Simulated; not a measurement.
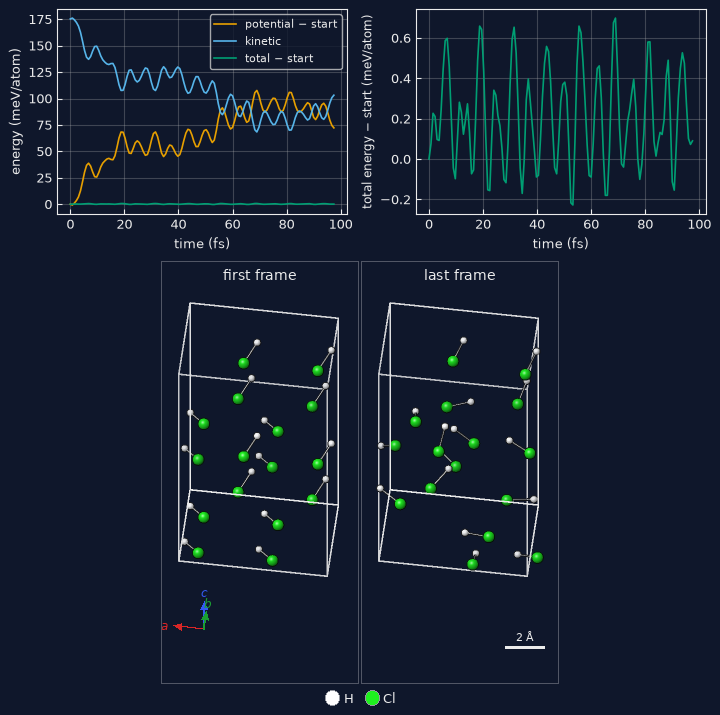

A Born-Oppenheimer molecular dynamics run of a 32-atom cell of HCl (set up in Cmc2_1), 98 fs long. Style: ball-and-stick. Shown: the simulation cell, from a free direction.

Theory: DFT PBEsol, scalar-relativistic, plane waves, PAW. Settings: plane-wave cutoff 420 eV; k-point mesh 1 × 1 × 1; Fermi-Dirac smearing 0.05 eV; low-accuracy preset; constant energy (NVE); velocities drawn for 1400 K; time step 0.75 fs.

**How well is the energy conserved, and can the run be trusted?**

The total energy stays between −0.23 and 0.7 meV per atom of its start. A straight-line fit has a slope that amounts to +0.0081 meV per atom over 98 fs (under 0.1 % of the mean kinetic energy), and the ripple about it is 0.9 % of the kinetic energy's fluctuation. With a drift under 2 % and a ripple under 7 %, the integration is accurate. Over the second half the temperature averages 709 K (spread ±91 K). The potential energy in the second half lies on average 86.7 meV per atom above the first frame.

Limits of the set-up: the program's low-accuracy preset was used.

The run took 5 min on 1 thread of Intel(R) Xeon(R) Platinum 8488C (Sapphire Rapids) (shared host), peak memory 0.61 GiB.
